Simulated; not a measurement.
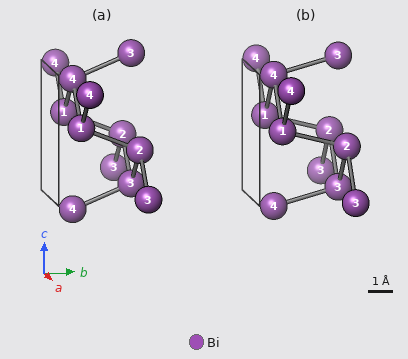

The structure of solid Bi (a generated structure, set up in Pmna) (coarse preliminary run) before (left) and after (right) a relaxation, at one scale.

Style: ball-and-stick. Shown: the cell of the calculation, outlined in the plane, without the vacuum, slightly off an axis.

Case: P → Bi on all its sites, cell and atoms relaxed.

Computed with DFT r2SCAN, scalar-relativistic, plane waves, PAW.

Input
```yaml
crystal:
  lattice:
    - [4.0854289138, 0.0, 0.0]
    - [0.0, 43.2800434621, 0.0]
    - [0.0, 0.0, 5.7561640199]
  atoms:
    - { symbol: Bi, position: [0.0, 0.970126543, 0.5914832098] }
    - { symbol: Bi, position: [0.0, 0.029873457, 0.4085167902] }
    - { symbol: Bi, position: [0.5, 0.029873457, 0.0914832098] }
    - { symbol: Bi, position: [0.5, 0.970126543, 0.9085167902] }
basis:
  ecutwfc: 500
kpoints:
  mp_grid: { grid: [6, 1, 4] }
hamiltonian:
  xc: r2scan
scf:
  occupations: { method: gaussian, width: 0.1 }
output:
  forces: true
  stress: true
  eigenvalues: true
relax:
  adjacent_minimum: "off"
  f_tol: 0.05
  max_steps: 60
  cell: { stress_tol: 0.5 }
```

Command:
```bash
dft run input.yaml --threads 1 --pin off --max-ram 2560MiB --backend cpu --events-out ev --progress --plain --runs-dir out
```

Q: Describe what moved and what it gained.

A: The run was cut off at its time limit before it had confirmed the relaxation, so the last structure need not be the relaxed one. The largest moves relative to the cell and the layer's centre, 0.20 Å, are those of Bi1, Bi2, Bi3 and Bi4. Bi4 goes at 49° to the normal (−b side). In the plane the drawn cell goes a 4.085 → 4.119 Å (+0.8 %), c 5.756 → 5.797 Å (+0.7 %). Among the contacts that change: Bi1–Bi4 2.739 → 2.971 Å, Bi1–Bi2 2.792 → 2.948 Å. Bond angles that change, for instance: Bi4–Bi1–Bi4 96.4° → 87.8°, Bi2–Bi1–Bi4 104.6° → 100.7°. The space group stays Pmna (No. 53). After 1 geometry step the energy has fallen by 373 meV per atom. Largest force component: 2.7 eV/Å at the start, 0.35 eV/Å at the end. The run took 11 min on 1 thread of Intel(R) Xeon(R) Processor @ 2.50GHz (Skylake/Cascade Lake), on a shared host, peak memory 2.1 GiB.
